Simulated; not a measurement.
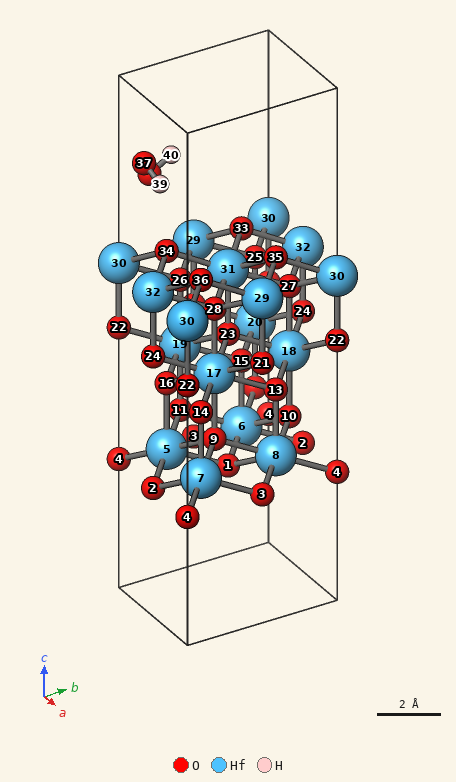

Figure 1. The starting structure (ball-and-stick view of the cell of the calculation, with the vacuum cut short, seen slightly off an axis; atoms are numbered from 1 in the order of the input). An atom can appear more than once, as a periodic image.

## Geometry relaxation, with input and output: Hf$_{6}$HO$_{13}$ (part 1 of 3)

The run: geometry relaxation of Hf$_{6}$HO$_{13}$ (slab, 40 atoms in the cell). Method and program: DFT PBE+D3(BJ), scalar-relativistic, plane waves, PAW, no spin polarisation.

The structure derives from an entry of the Crystallography Open Database. The input holds or restrains some coordinates. It belongs to a series of runs on one base structure; here: 1 H2O2 a cell, flat, over a bridge O-O site. Figures and captions count atoms from 1; the log counts them from 0 in places.

**Input file**
```yaml
crystal:
  lattice:
    - [7.1741418983, 0.0, 0.0]
    - [-3.5870709491, 6.2129891342, 0.0]
    - [0.0, 0.0, 25.9992779138]
  atoms:
    - { symbol: O, position: [0.5, 0.5, 0.3077008533] }
    - { symbol: O, position: [0.5, 0.0, 0.3077008533] }
    - { symbol: O, position: [0.0, 0.5, 0.3077008533] }
    - { symbol: O, position: [0.0, 0.0, 0.3077008533] }
    - { symbol: Hf, position: [0.3333333333, 0.1666666667, 0.3358634736] }
    - { symbol: Hf, position: [0.3333333333, 0.6666666667, 0.3358634736] }
    - { symbol: Hf, position: [0.8333333333, 0.1666666667, 0.3358634736] }
    - { symbol: Hf, position: [0.8333333333, 0.6666666667, 0.3358634736] }
    - { symbol: O, position: [0.6666666667, 0.3333333333, 0.3640260939] }
    - { symbol: O, position: [0.6666666667, 0.8333333333, 0.3640260939] }
    - { symbol: O, position: [0.1666666667, 0.3333333333, 0.3640260939] }
    - { symbol: O, position: [0.1666666667, 0.8333333333, 0.3640260939] }
    - { symbol: O, position: [0.8333333333, 0.6666666667, 0.4203513345] }
    - { symbol: O, position: [0.8333333333, 0.1666666667, 0.4203513345] }
    - { symbol: O, position: [0.3333333333, 0.6666666667, 0.4203513345] }
    - { symbol: O, position: [0.3333333333, 0.1666666667, 0.4203513345] }
    - { symbol: Hf, position: [0.6666666667, 0.3333333333, 0.4482419842] }
    - { symbol: Hf, position: [0.6666666667, 0.8333333333, 0.4482419842] }
    - { symbol: Hf, position: [0.1666666667, 0.3333333333, 0.4482419842] }
    - { symbol: Hf, position: [0.1666666667, 0.8333333333, 0.4482419842] }
    - { symbol: O, position: [0.0, 0.5, 0.4768538251] }
    - { symbol: O, position: [0.0, 0.0, 0.4768538251] }
    - { symbol: O, position: [0.5, 0.5, 0.4768538251] }
    - { symbol: O, position: [0.5, 0.0, 0.4768538251] }
    - { symbol: O, position: [0.1666666667, 0.8333333333, 0.5312020637] }
    - { symbol: O, position: [0.1666666667, 0.3333333333, 0.5312020637] }
    - { symbol: O, position: [0.6666666667, 0.8333333333, 0.5312020637] }
    - { symbol: O, position: [0.6666666667, 0.3333333333, 0.5312020637] }
    - { symbol: Hf, position: [0.0, 0.5, 0.5595073976] }
    - { symbol: Hf, position: [0.0, 0.0, 0.5595073976] }
    - { symbol: Hf, position: [0.5, 0.5, 0.5595073976] }
    - { symbol: Hf, position: [0.5, 0.0, 0.5595073976] }
    - { symbol: O, position: [0.3333333333, 0.6666666667, 0.5901301444] }
    - { symbol: O, position: [0.3333333333, 0.1666666667, 0.5901301444] }
    - { symbol: O, position: [0.8333333333, 0.6666666667, 0.5901301444] }
    - { symbol: O, position: [0.8333333333, 0.1666666667, 0.5901301444] }
    - { symbol: O, position: [0.1829700685, 0.084792846, 0.6965638695] }
    - { symbol: O, position: [0.0833333333, 0.1666666667, 0.6705169923] }
    - { symbol: H, position: [0.3178740076, 0.1293096464, 0.6772094859] }
    - { symbol: H, position: [0.1129233123, 0.2977327621, 0.689871376] }
basis:
  ecutwfc: 420
kpoints:
  mp_grid: { grid: [3, 3, 1] }
hamiltonian:
  xc: pbe
  dispersion: d3bj
scf:
  occupations: { method: gaussian, width: 0.05 }
output:
  forces: true
  eigenvalues: true
  write_density: true
  write_potential: true
  elf: true
  volumetric_format: npy
relax:
  adjacent_minimum: "off"
  f_tol: 0.04
  max_steps: 100
  constraints: [{ sites: [0, 1, 2, 3, 4, 5, 6, 7, 8, 9, 10, 11, 12, 13, 14, 15] }]
efield:
  axis: 3
  dipole_correction: true
  ramp_width: 0.04
```

Run on 4 threads of Arm Neoverse V1, 24 GiB of memory available, shared host.

Launched with:
```bash
dft run input.yaml --threads 4 --pin off --max-ram 10240MiB --backend cpu --events-out ev --progress --plain --runs-dir out
```

**The program's output**
```
Engine: dft, aarch64-unknown-linux-gnu
Pseudopotentials: kind: paw
Pseudopotential: O, paw, valence charge 6, recommended cutoff 420 eV (normal), O.paw
Pseudopotential: Hf, paw, valence charge 26, recommended cutoff 420 eV (normal), Hf.paw
Pseudopotential: H, paw, valence charge 1, recommended cutoff 420 eV (normal), H.paw
Functional definition: PBE
  parameter kappa = 0.804
  parameter beta = 0.06672455060314922
  exchange = pbe_x(kappa = kappa, mu = beta*pi^2/3)
  correlation = pbe_c(beta = beta)
Crystal: 40 atoms, lattice volume = 1158.862 Å³
Basis set: ecut = 420 eV, 22569 PW (Γ), exchange–correlation on 96×96×360 points (8 copies of the dense FFT grid, shifted against one another)
Bands: 282, of which v1, the nominal top of the filled ones, is band 235 counted from 1 (234 counted from 0)
Symmetry: 1 space group operations
Space group: P1 (ITA 1), of the structure as read, at distance tolerance 1.1e-4 Å
k-points: 5 of 9 (time reversal used)
Non-local potential: O, projectors of the file, l = 0: 2, l = 1: 2, l = 2: 1
Non-local potential: Hf, projectors of the file, l = 0: 3, l = 1: 2, l = 2: 2, l = 3: 3
Non-local potential: H, projectors of the file, l = 0: 2, l = 1: 1
PAW form: soft (Blöchl's): semilocal exchange-correlation on the pseudo side does not see the compensation charge
PAW one-centre angular grid: O, 110 points (default); XC on 64 Gauss nodes
PAW one-centre angular grid: Hf, 590 points (default); XC on 64 Gauss nodes
PAW one-centre angular grid: H, 110 points (default); XC on 64 Gauss nodes
Initial density: superposition of atomic densities (neutral atoms: chi_scale 0, normalization atom), corrected by the library's trained network
Initial wavefunctions: pseudopotential atomic-orbital guess
Functional: x = pbe(κ = 0.804, μ = 0.2195149727645171), c = pbe(β = 0.06672455060314922)
SCF iter   1: F=—  HF=-203501.610875 eV  |F-HF|=—  |Δ(HF+E_count)|=         —  Δρ=3.27e-3  dr2=1.32e-1  ethr=1.77e-3  p=-0.100 e·Å  D=-1.56e-2 V/Å  ΔV_dip=0.41 eV  dr2_dipole=5.18e-3  V_vac-E_F(+/−)=4.65/4.24 eV  ⟨swp⟩=7.0  Hψ=5509  notcnv=0  defer=33
efield: sawtooth ramp at fractional position 0.9821 (placed from the atoms, in the widest stretch of the axis that holds none; the zero of the levels goes with the place), width 0.0400; the density the first Hamiltonian is built on has a dipole p = -0.100 e·Å; the dipole correction subtracts the counter field D = -1.56e-2 V/Å, which shifts the + side's vacuum level by +0.41 eV against the − side's; the planar-averaged density in the ramp window peaks in size at 2.4e-5 e/Å³
preconditioner: auto → Resta (q_TF=auto, 2.347 Å⁻¹)  ε∞=2.7  [insulator: Δε(μ)=4.089 eV  Ē_g=17.468 eV  σ=0.050 eV  W_gap=1.00  n_scr=252 (ndim 8)  ℏωp=23.0 eV  f_vac=0.607  D(μ)=0.00/eV (n_scr^D=0)  ε∞_Penn≈2.7  vacuum switching on, ρ_ref=2.2e-2 e/Å³]
SCF iter   2: F=—  HF=-203501.624013 eV  |F-HF|=—  |Δ(HF+E_count)|=   1.31e-2  Δρ=1.88e-3  dr2=2.53e-2  ethr=2.82e-5  p=-0.143 e·Å  D=-2.23e-2 V/Å  ΔV_dip=0.58 eV  dr2_dipole=8.71e-5  V_vac-E_F(+/−)=4.62/4.04 eV  ⟨swp⟩=3.0  Hψ=3007  notcnv=0  defer=186
SCF iter   3: F=—  HF=-203501.623601 eV  |F-HF|=—  |Δ(HF+E_count)|=   4.12e-4  Δρ=7.77e-4  dr2=5.92e-3  ethr=5.37e-6  p=-0.132 e·Å  D=-2.07e-2 V/Å  ΔV_dip=0.54 eV  dr2_dipole=1.35e-5  V_vac-E_F(+/−)=4.59/4.05 eV  ⟨swp⟩=2.4  Hψ=2161  notcnv=0  defer=186
SCF iter   4: F=—  HF=-203501.624747 eV  |F-HF|=—  |Δ(HF+E_count)|=   1.15e-3  Δρ=4.26e-4  dr2=1.93e-3  ethr=1.26e-6  p=-0.126 e·Å  D=-1.97e-2 V/Å  ΔV_dip=0.51 eV  dr2_dipole=4.81e-5  V_vac-E_F(+/−)=4.57/4.06 eV  ⟨swp⟩=2.4  Hψ=2221  notcnv=0  defer=186
SCF iter   5: F=—  HF=-203501.624899 eV  |F-HF|=—  |Δ(HF+E_count)|=   1.52e-4  Δρ=1.10e-4  dr2=1.49e-4  ethr=4.11e-7  p=-0.128 e·Å  D=-2.01e-2 V/Å  ΔV_dip=0.52 eV  dr2_dipole=1.03e-6  V_vac-E_F(+/−)=4.55/4.03 eV  ⟨swp⟩=3.0  Hψ=2207  notcnv=0  defer=186
SCF iter   6: F=-203501.624962 eV  HF=-203501.624956 eV  |F-HF|=6.10e-6  |Δ(HF+E_count)|=   5.68e-5  Δρ=4.62e-5  dr2=2.16e-5  ethr=8.51e-9  p=-0.129 e·Å  D=-2.01e-2 V/Å  ΔV_dip=0.52 eV  dr2_dipole=6.25e-9  V_vac-E_F(+/−)=4.55/4.02 eV  ⟨swp⟩=21.4  Hψ=18583  notcnv=0
SCF 1 converged in 6 iterations: F = -203501.624962 eV  dr2 = 2.16e-5
  greatest PAW one-centre occupation: 0.999 electrons in one spin orbital (limit 2), on the Hf atom at site 16 (counted from 0), in its partial waves of l = 3
relax step   1: F+E_penalty+E_count = -203501.62496231 eV  Δ(F+E_penalty+E_count) = +0.000e0 eV  max|allowed force component| = 4.296e0 eV/Å  Δτ_max = 0.0000 Å  (6 SCF iters, dr2 threshold 4.00e-5 eV, accepted)
Initial density: handed on by an earlier stage of this run
Initial wavefunctions: those handed on with the density
iter 1 solved again at ethr=1.34e-4 eV; its pass at ethr=3.10e-3 eV (dr2=6.30e-1 eV) is discarded
SCF iter   1: F=—  HF=-203502.091083 eV  |F-HF|=—  |Δ(HF+E_count)|=         —  Δρ=1.44e-2  dr2=6.38e-1  ethr=1.34e-4  p=-0.129 e·Å  D=-2.01e-2 V/Å  ΔV_dip=0.52 eV  dr2_dipole=9.73e-4  V_vac-E_F(+/−)=4.64/4.12 eV  ⟨swp⟩=1.8  Hψ=5317  notcnv=0  defer=182
efield: sawtooth ramp at fractional position 0.9821 (handed on by an earlier solve), width 0.0400; the density the first Hamiltonian is built on has a dipole p = -0.129 e·Å; the dipole correction subtracts the counter field D = -2.01e-2 V/Å, which shifts the + side's vacuum level by +0.52 eV against the − side's; the planar-averaged density in the ramp window peaks in size at 1.1e-6 e/Å³
preconditioner: auto → Resta (q_TF=auto, 2.347 Å⁻¹)  ε∞=2.7  [insulator: Δε(μ)=3.846 eV  Ē_g=17.447 eV  σ=0.050 eV  W_gap=1.00  n_scr=252 (ndim 8)  ℏωp=23.0 eV  f_vac=0.606  D(μ)=0.00/eV (n_scr^D=0)  ε∞_Penn≈2.7  vacuum switching on, ρ_ref=2.2e-2 e/Å³]
SCF iter   2: F=—  HF=-203502.002856 eV  |F-HF|=—  |Δ(HF+E_count)|=   8.82e-2  Δρ=6.83e-3  dr2=1.25e-1  ethr=1.34e-4  p=-0.177 e·Å  D=-2.77e-2 V/Å  ΔV_dip=0.72 eV  dr2_dipole=3.45e-4  V_vac-E_F(+/−)=4.91/4.19 eV  ⟨swp⟩=3.0  Hψ=2196  notcnv=0  defer=182
SCF iter   3: F=—  HF=-203502.001584 eV  |F-HF|=—  |Δ(HF+E_count)|=   1.27e-3  Δρ=1.72e-3  dr2=2.06e-2  ethr=2.66e-5  p=-0.230 e·Å  D=-3.59e-2 V/Å  ΔV_dip=0.93 eV  dr2_dipole=9.42e-5  V_vac-E_F(+/−)=5.02/4.09 eV  ⟨swp⟩=3.0  Hψ=2945  notcnv=0  defer=188
SCF iter   4: F=—  HF=-203501.998195 eV  |F-HF|=—  |Δ(HF+E_count)|=   3.39e-3  Δρ=4.97e-4  dr2=1.53e-3  ethr=4.39e-6  p=-0.222 e·Å  D=-3.47e-2 V/Å  ΔV_dip=0.90 eV  dr2_dipole=3.92e-6  V_vac-E_F(+/−)=5.05/4.15 eV  ⟨swp⟩=3.0  Hψ=2963  notcnv=0  defer=188
SCF iter   5: F=—  HF=-203501.998117 eV  |F-HF|=—  |Δ(HF+E_count)|=   7.81e-5  Δρ=1.58e-4  dr2=1.79e-4  ethr=3.25e-7  p=-0.224 e·Å  D=-3.49e-2 V/Å  ΔV_dip=0.91 eV  dr2_dipole=1.03e-7  V_vac-E_F(+/−)=5.05/4.15 eV  ⟨swp⟩=3.0  Hψ=2538  notcnv=0  defer=188
SCF iter   6: F=-203501.998131 eV  HF=-203501.998132 eV  |F-HF|=1.01e-6  |Δ(HF+E_count)|=   1.45e-5  Δρ=4.93e-5  dr2=1.73e-5  ethr=2.13e-8  p=-0.223 e·Å  D=-3.48e-2 V/Å  ΔV_dip=0.91 eV  dr2_dipole=7.06e-13  V_vac-E_F(+/−)=5.05/4.15 eV  ⟨swp⟩=24.0  Hψ=17278  notcnv=0
SCF 2 converged in 6 iterations: F = -203501.998131 eV  dr2 = 1.73e-5
[... from here on the iterations of each SCF are left out, up to the last one ...]
relax step   2: F+E_penalty+E_count = -203501.99813054 eV  Δ(F+E_penalty+E_count) = -3.732e-1 eV  max|allowed force component| = 2.228e0 eV/Å  Δτ_max = 0.1949 Å  (6 SCF iters, dr2 threshold 1.00e-4 eV, accepted)
[... from here on the SCF iterations and repeated set-up lines of each step are left out, up to the last step ...]
SCF 3 converged in 6 iterations: F = -203502.127808 eV  dr2 = 1.18e-5
relax step   3: F+E_penalty+E_count = -203502.12780776 eV  Δ(F+E_penalty+E_count) = -1.297e-1 eV  max|allowed force component| = 1.359e0 eV/Å  Δτ_max = 0.1955 Å  (6 SCF iters, dr2 threshold 1.00e-4 eV, accepted)
SCF 4 converged in 6 iterations: F = -203502.245382 eV  dr2 = 1.09e-5
relax step   4: F+E_penalty+E_count = -203502.24538210 eV  Δ(F+E_penalty+E_count) = -1.176e-1 eV  max|allowed force component| = 1.079e0 eV/Å  Δτ_max = 0.1948 Å  (6 SCF iters, dr2 threshold 1.00e-4 eV, accepted)
SCF 5 converged in 6 iterations: F = -203502.372839 eV  dr2 = 1.15e-5
relax step   5: F+E_penalty+E_count = -203502.37283916 eV  Δ(F+E_penalty+E_count) = -1.275e-1 eV  max|allowed force component| = 5.384e-1 eV/Å  Δτ_max = 0.1952 Å  (6 SCF iters, dr2 threshold 1.00e-4 eV, accepted)
SCF 6 converged in 6 iterations: F = -203502.488808 eV  dr2 = 1.81e-5
relax step   6: F+E_penalty+E_count = -203502.48880836 eV  Δ(F+E_penalty+E_count) = -1.160e-1 eV  max|allowed force component| = 3.821e-1 eV/Å  Δτ_max = 0.1951 Å  (6 SCF iters, dr2 threshold 7.21e-5 eV, accepted)
SCF 7 converged in 6 iterations: F = -203502.552720 eV  dr2 = 2.04e-5
relax step   7: F+E_penalty+E_count = -203502.55271963 eV  Δ(F+E_penalty+E_count) = -6.391e-2 eV  max|allowed force component| = 5.800e-1 eV/Å  Δτ_max = 0.1966 Å  (6 SCF iters, dr2 threshold 3.63e-5 eV, accepted)
SCF 8 converged in 6 iterations: F = -203502.627871 eV  dr2 = 1.61e-5
relax step   8: F+E_penalty+E_count = -203502.62787122 eV  Δ(F+E_penalty+E_count) = -7.515e-2 eV  max|allowed force component| = 3.299e-1 eV/Å  Δτ_max = 0.1935 Å  (6 SCF iters, dr2 threshold 1.00e-4 eV, accepted)
SCF 9 converged in 6 iterations: F = -203502.657127 eV  dr2 = 1.94e-5
relax step   9: F+E_penalty+E_count = -203502.65712705 eV  Δ(F+E_penalty+E_count) = -2.926e-2 eV  max|allowed force component| = 3.790e-1 eV/Å  Δτ_max = 0.2000 Å  (6 SCF iters, dr2 threshold 3.52e-5 eV, accepted)
SCF 10 converged in 6 iterations: F = -203502.690080 eV  dr2 = 4.92e-6
relax step  10: F+E_penalty+E_count = -203502.69007987 eV  Δ(F+E_penalty+E_count) = -3.295e-2 eV  max|allowed force component| = 1.797e-1 eV/Å  Δτ_max = 0.0742 Å  (6 SCF iters, dr2 threshold 4.65e-5 eV, accepted)
SCF 11 converged in 7 iterations: F = -203502.693591 eV  dr2 = 6.35e-7
relax step  11: F+E_penalty+E_count = -203502.69359090 eV  Δ(F+E_penalty+E_count) = -3.511e-3 eV  max|allowed force component| = 2.566e-1 eV/Å  Δτ_max = 0.0684 Å  (7 SCF iters, dr2 threshold 7.26e-6 eV, accepted)
SCF 12 converged in 5 iterations: F = -203502.704132 eV  dr2 = 5.69e-6
relax step  12: F+E_penalty+E_count = -203502.70413174 eV  Δ(F+E_penalty+E_count) = -1.054e-2 eV  max|allowed force component| = 9.480e-2 eV/Å  Δτ_max = 0.0237 Å  (5 SCF iters, dr2 threshold 1.48e-5 eV, accepted)
SCF 13 converged in 7 iterations: F = -203502.705674 eV  dr2 = 3.68e-8
relax step  13: F+E_penalty+E_count = -203502.70567438 eV  Δ(F+E_penalty+E_count) = -1.543e-3 eV  max|allowed force component| = 5.800e-2 eV/Å  Δτ_max = 0.0245 Å  (7 SCF iters, accepted)
SCF iter   1: F=—  HF=-203502.705885 eV  |F-HF|=—  |Δ(HF+E_count)|=         —  Δρ=1.41e-3  dr2=4.29e-3  ethr=9.76e-6  p=-0.234 e·Å  D=-3.65e-2 V/Å  ΔV_dip=0.95 eV  dr2_dipole=1.39e-6  V_vac-E_F(+/−)=5.18/4.23 eV  ⟨swp⟩=3.0  Hψ=3027  notcnv=0  defer=138
efield: sawtooth ramp at fractional position 0.9821 (handed on by an earlier solve), width 0.0400; the density the first Hamiltonian is built on has a dipole p = -0.234 e·Å; the dipole correction subtracts the counter field D = -3.65e-2 V/Å, which shifts the + side's vacuum level by +0.95 eV against the − side's; the planar-averaged density in the ramp window peaks in size at 2.2e-6 e/Å³
preconditioner: auto → Resta (q_TF=auto, 2.347 Å⁻¹)  ε∞=2.7  [insulator: Δε(μ)=4.100 eV  Ē_g=17.486 eV  σ=0.050 eV  W_gap=1.00  n_scr=252 (ndim 8)  ℏωp=23.0 eV  f_vac=0.610  D(μ)=0.00/eV (n_scr^D=0)  ε∞_Penn≈2.7  vacuum switching on, ρ_ref=2.2e-2 e/Å³]
SCF iter   2: F=—  HF=-203502.705926 eV  |F-HF|=—  |Δ(HF+E_count)|=   4.03e-5  Δρ=7.11e-4  dr2=1.08e-3  ethr=9.13e-7  p=-0.235 e·Å  D=-3.67e-2 V/Å  ΔV_dip=0.95 eV  dr2_dipole=8.24e-9  V_vac-E_F(+/−)=5.19/4.23 eV  ⟨swp⟩=2.0  Hψ=2560  notcnv=0  defer=138
SCF iter   3: F=—  HF=-203502.706082 eV  |F-HF|=—  |Δ(HF+E_count)|=   1.56e-4  Δρ=1.54e-4  dr2=2.12e-4  ethr=2.29e-7  p=-0.235 e·Å  D=-3.66e-2 V/Å  ΔV_dip=0.95 eV  dr2_dipole=8.35e-7  V_vac-E_F(+/−)=5.19/4.23 eV  ⟨swp⟩=2.4  Hψ=2233  notcnv=0  defer=138
SCF iter   4: F=—  HF=-203502.706042 eV  |F-HF|=—  |Δ(HF+E_count)|=   3.92e-5  Δρ=2.97e-5  dr2=5.84e-6  ethr=4.51e-8  p=-0.235 e·Å  D=-3.68e-2 V/Å  ΔV_dip=0.96 eV  dr2_dipole=1.21e-8  V_vac-E_F(+/−)=5.19/4.23 eV  ⟨swp⟩=3.0  Hψ=2540  notcnv=0  defer=138
SCF iter   5: F=—  HF=-203502.706564 eV  |F-HF|=—  |Δ(HF+E_count)|=   5.22e-4  Δρ=9.05e-6  dr2=4.92e-7  ethr=1.24e-9  p=-0.235 e·Å  D=-3.67e-2 V/Å  ΔV_dip=0.96 eV  dr2_dipole=4.15e-10  V_vac-E_F(+/−)=5.19/4.23 eV  ⟨swp⟩=3.0  Hψ=3152  notcnv=0  defer=138
SCF iter   6: F=—  HF=-203502.706564 eV  |F-HF|=—  |Δ(HF+E_count)|=   1.92e-7  Δρ=4.49e-6  dr2=1.49e-7  ethr=2.13e-11  p=-0.235 e·Å  D=-3.67e-2 V/Å  ΔV_dip=0.95 eV  dr2_dipole=1.13e-10  V_vac-E_F(+/−)=5.19/4.23 eV  ⟨swp⟩=18.2  Hψ=13514  notcnv=0
SCF iter   7: F=-203502.706564 eV  HF=-203502.706564 eV  |F-HF|=3.46e-9  |Δ(HF+E_count)|=   1.41e-8  Δρ=1.25e-6  dr2=1.23e-8  ethr=2.13e-11  p=-0.235 e·Å  D=-3.67e-2 V/Å  ΔV_dip=0.95 eV  dr2_dipole=3.78e-13  V_vac-E_F(+/−)=5.19/4.23 eV  ⟨swp⟩=11.0  Hψ=11050  notcnv=0
SCF 14 converged in 7 iterations: F = -203502.706564 eV  dr2 = 1.23e-8
relax step  14: F+E_penalty+E_count = -203502.70656428 eV  Δ(F+E_penalty+E_count) = -8.899e-4 eV  max|allowed force component| = 3.164e-2 eV/Å  Δτ_max = 0.0221 Å  (7 SCF iters, accepted)
```

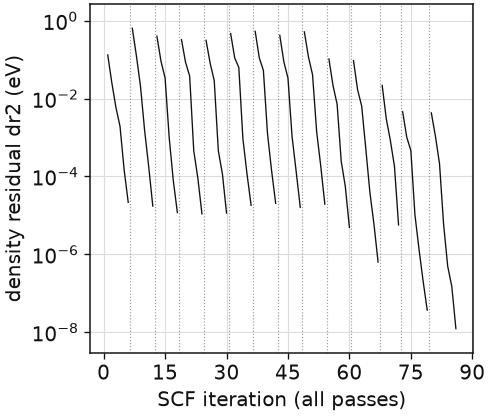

Figure 2. Convergence of the self-consistent field: density residual dr2 against the SCF iteration. The dotted lines part the SCF passes of the relaxation: geometry steps, rejected trials and re-solves on a re-selected basis. The 14 passes take 5 to 7 iterations each, 86 in all.

The PBE+D3(BJ) relaxation behind this (40 atoms in its input) took 24 min on 4 threads of Arm Neoverse V1. The machine was shared, and the program was a development build.
